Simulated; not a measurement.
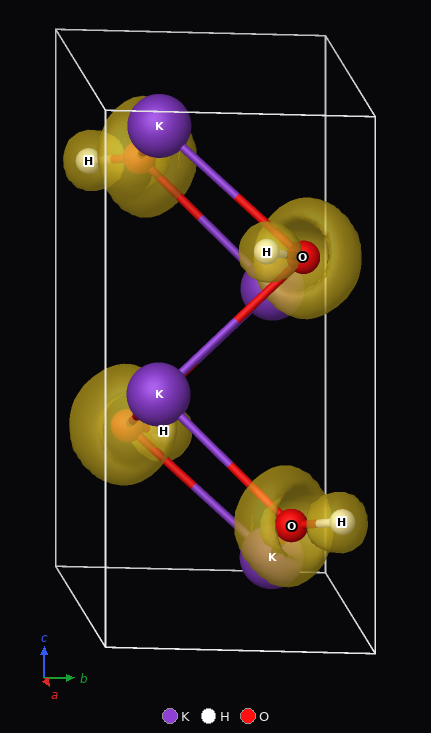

Figure 1: KHO. Isosurface of the electron localisation function at 0.8 (yellow), seen at an oblique angle. Core shells and regions of very low density are left out. Sticks mark near contacts.

Space group P2₁/c.

Computed with an electronic-structure code, DFT PBE+D3(BJ), scalar-relativistic, plane waves, PAW.

Core electrons are frozen (PAW), and the valence fields are smoothed inside the atomic spheres.

> What do the ELF domains correspond to?

At this value the surface marks out four regions around hydrogen nuclei and four regions wrapped around O (the valence shell of each), counted in one cell of 12 atoms. Any copies at cell faces, edges or corners count once. Along the contacts the grid gives the following. O–H (0.99 Å): the ELF climbs to about 1 towards the hydrogen, as it does in any bond to H; an ordinary covalent bond to hydrogen. K–O (2.67 Å): the ELF is about 0.05 at the midpoint: a largely ionic contact.

The PBE+D3(BJ) cell relaxation behind this (12 atoms in its input) needed 55 s (wall time) on 2 threads of Intel Xeon Platinum 8488C (Sapphire Rapids), with a peak memory of 0.62 GiB. The host was shared with other jobs. The program was a development build.
